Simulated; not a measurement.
```
CELL_PARAMETERS angstrom
0.00000 0.00000 -3.81673
0.00000 -6.48700 0.00000
-6.71809 0.00000 0.00000
ATOMIC_POSITIONS crystal
Si 0.00000 0.82116 0.82116
Si 0.50000 0.32116 0.32116
Si 0.50000 0.67884 0.67884
Si 0.00000 0.17884 0.17884
Si 0.50000 0.32116 0.67884
Si 0.00000 0.82116 0.17884
Si 0.50000 0.67884 0.32116
Si 0.00000 0.17884 0.82116
```

Space group Immm; a structure from a database of computed crystals, not necessarily the ambient phase; changed on purpose from its base cell (strain +0.0175 x Voigt [1, -1, 0, 0, 0, 0], atoms carried along); not relaxed (largest force 0.4 eV/Å).

The calculation used DFT LDA, scalar-relativistic, plane waves, PAW.

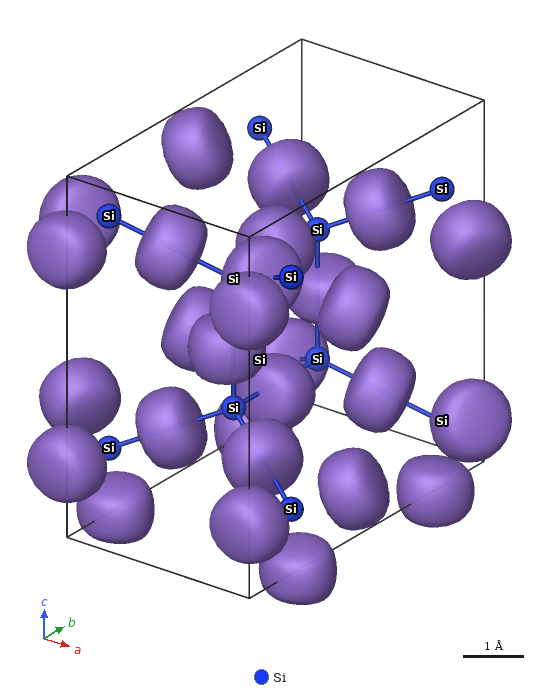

Si. Isosurface of the ELF at 0.8 (purple), seen at an oblique angle. Core shells and regions of very low density are left out. Sticks mark near contacts.

In a PAW calculation such maps are meaningful between the atoms, not at the nuclei.

### Identify the bonds, lone pairs and shells in this picture.

The surface consists of 16 regions between bonded Si–Si atoms (shared pairs), counted in one cell of 8 atoms. Regions shared between cells count once.

Values along some short contacts:
Si–Si (2.32 Å): the ELF peaks at about 0.95 between the atoms (localised, covalent bonding). Si–Si (2.40 Å): the ELF peaks at about 0.95 between the atoms: a shared electron pair.

Time and hardware: the LDA single point behind this (4 atoms in its input) took 28 s (wall time) on one thread of AMD EPYC (Zen 3), with a peak memory of 0.44 GiB. The command was `dft run input.yaml --threads 1 --pin off --max-ram 2560MiB --backend cpu --events-out ev --progress --plain --runs-dir out`. The host was shared, so the time is rough. The program was a development build.
